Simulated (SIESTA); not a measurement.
# Energy of GaP along an even scaling of the cell

System: GaP (2 atoms in the cell).
Method: Kohn-Sham DFT of a periodic cell, PBE, spin-orbit coupling, PseudoDojo 0.4 standard, converted to PSML (SIESTA 5.4.2).

The 7 runs differ only in the geometry, by an even scaling of the cell at fixed fractional positions. The structure derives from an entry of the Crystallography Open Database.

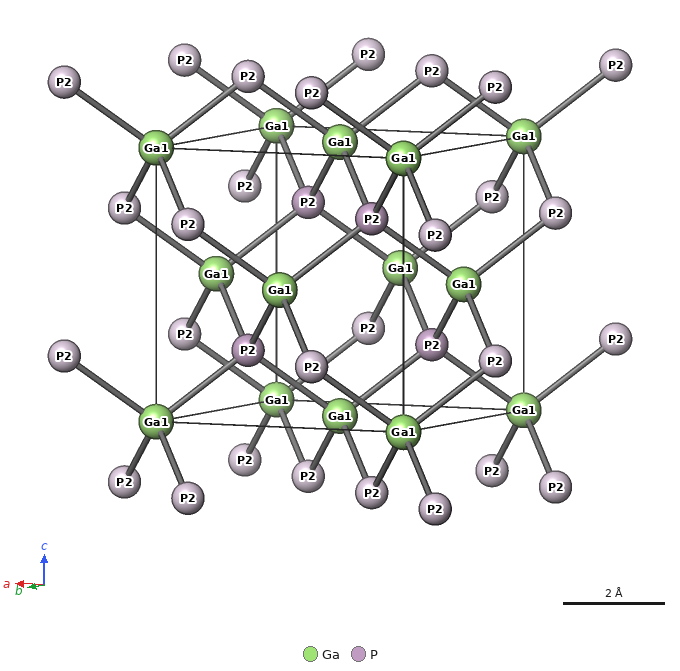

Figure 1. The structure of run 4 (ball-and-stick view of the cell 4 times as large as that of the calculation, set on its symmetry axes, seen at an oblique angle; neighbours outside the cell are drawn fainter; atoms are numbered from 1 in the order of the input).

### Input of run 4
```
SystemName                      GaP
SystemLabel                     GaP
NumberOfSpecies                 2
NumberOfAtoms                   2
%block ChemicalSpeciesLabel
  1  31 Ga
  2  15 P
%endblock ChemicalSpeciesLabel

LatticeConstant                 1.0 Ang
%block LatticeVectors
     0.0000000000     2.7252500000     2.7252500000
     2.7252500000     0.0000000000     2.7252500000
     2.7252500000     2.7252500000     0.0000000000
%endblock LatticeVectors
AtomicCoordinatesFormat         Fractional
%block AtomicCoordinatesAndAtomicSpecies
     0.0000000000     0.0000000000     0.0000000000  1  Ga
     0.7500000000     0.7500000000     0.7500000000  2  P
%endblock AtomicCoordinatesAndAtomicSpecies

%block kgrid.MonkhorstPack
    6   0   0  0.0
    0   6   0  0.0
    0   0   6  0.0
%endblock kgrid.MonkhorstPack
XC.Functional                   GGA
XC.Authors                      PBE
PAO.BasisSize                   DZP
PAO.EnergyShift                 0.002 Ry
Mesh.Cutoff                     800 Ry
Spin                            spin-orbit
%block DM.InitSpin
    1   0.000     0.00     0.00
    2   0.000     0.00     0.00
%endblock DM.InitSpin
WriteOrbMom                     true
OccupationFunction              FD
ElectronicTemperature           0.05 eV
MaxSCFIterations                120
SCF.MustConverge                false
SCF.Mixer.Method                Pulay
SCF.Mixer.Weight                0.25
SCF.Mixer.History               8
SCF.DM.Tolerance                5.0e-05
SCF.H.Tolerance                 1.0e-03 eV
WriteForces                     true
Charge.Mulliken                 end
%block PAO.Basis
  Ga 4
  n=4 0 2
    6.858 0.000
  n=4 1 2
    9.500 0.000
  n=3 2 1
    3.752
  n=4 2 1
    9.500
%endblock PAO.Basis
```

Command:
```bash
siesta < GaP.fdf > GaP.out 2>&1
```

Run 5 differs from it as follows:
```diff
-     0.0000000000     2.7252500000     2.7252500000
-     2.7252500000     0.0000000000     2.7252500000
-     2.7252500000     2.7252500000     0.0000000000
+     0.0000000000     2.7432985392     2.7432985392
+     2.7432985392     0.0000000000     2.7432985392
+     2.7432985392     2.7432985392     0.0000000000
```

### Results, with one run withheld

```csv
run,volume per atom (Å³),"free energy per atom, from the lowest run given (meV)",pressure (GPa),gap on the mesh (eV)
1,19.026,61.72,10.43,1.53
2,19.431,38.46,7.96,1.57
3,19.836,21.41,5.61,1.61
4,20.240,9.63,3.75,1.60
5,20.645,?,?,?
6,21.050,0.00,0.37,1.47
7,21.455,0.74,−1.01,1.40
```

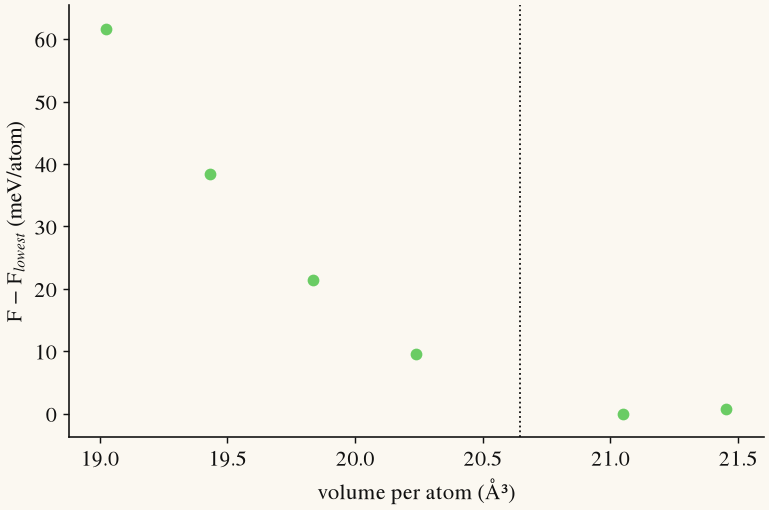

Figure 2. Free energy per atom of the runs given; the dotted line marks run 5.

Fit the runs given and predict run 5.

A cubic polynomial in V^(−2/3) (the Birch–Murnaghan form), fitted to the 6 runs given, misses them by at most 0.08 meV per atom. With x = V^(−2/3) − 0.13508 Å⁻², it reads F = 12.063 + 5729.2 x + 6.9222e+05 x² + 4.9709e+06 x³ (meV per atom). At run 5 it gives 2.75 meV per atom, and the run itself gives 2.50. The slope of the fit gives a pressure −dF/dV of 1.89 GPa there, and the run prints 1.91 GPa. The fit has its minimum at 21.154 Å³ per atom, where V d²F/dV² gives 72.2 GPa: the bulk modulus at this level, since symmetry fixes the shape and the positions. The gap on the mesh lies between 1.40 eV (run 7) and 1.61 eV (run 3); run 5 has 1.53 eV. These are gaps of this functional on this mesh, which can miss the band edges; they aren't the measured gap.

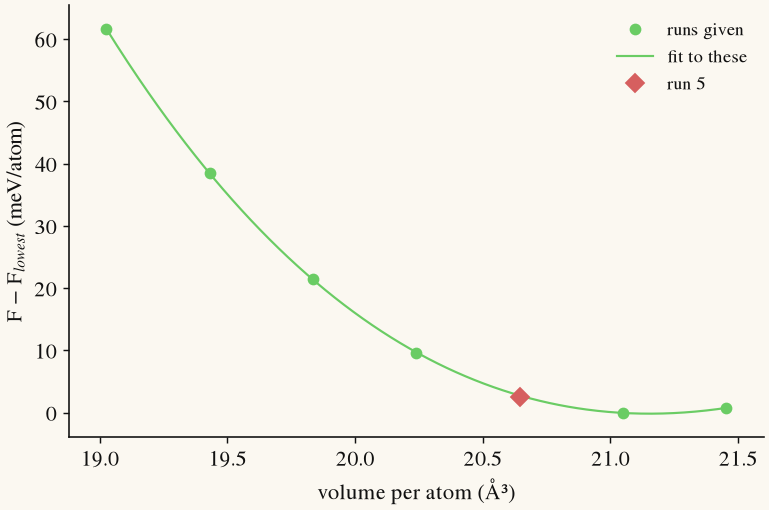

Figure 3. The fit and the withheld run.

### Some lines of the output (run 5)
```
[...]
reinit: System Name: GaP
reinit: System Label: GaP
outcell: Cell volume (Ang**3)        :     41.2904
stepf: Fermi-Dirac step function
siesta: Etot    =     -2269.044123
siesta: FreeEng =     -2269.044123
        iscf     Eharris(eV)        E_KS(eV)     FreeEng(eV)     dDmax    Ef(eV) dHmax(eV)
siesta: E_KS(eV) =            -2269.3696
siesta: E_KS - E_eggbox =     -2269.3696
siesta: Etot    =     -2269.369571
siesta: FreeEng =     -2269.369571
siesta:         Fermi =      -4.640724
siesta: Cell volume =         41.290412 Ang**3
    Orbital volume contribution        =           2.797821 eV
```

Notes: Points of doubt noted for this run: mulliken charges of long orbitals. With a small basis of atomic orbitals these values can differ much from converged plane-wave results.

Timing: 7 timed runs behind this (PBE single point with spin-orbit coupling; inputs of 2 atoms) took 2.7 to 3.5 min of wall time each (median 3.1 min), on one thread of Arm Neoverse V2. Launch command of the longest: `siesta GaP.fdf > GaP.out 2>&1`. The hosts were shared with other jobs, which can slow a run.
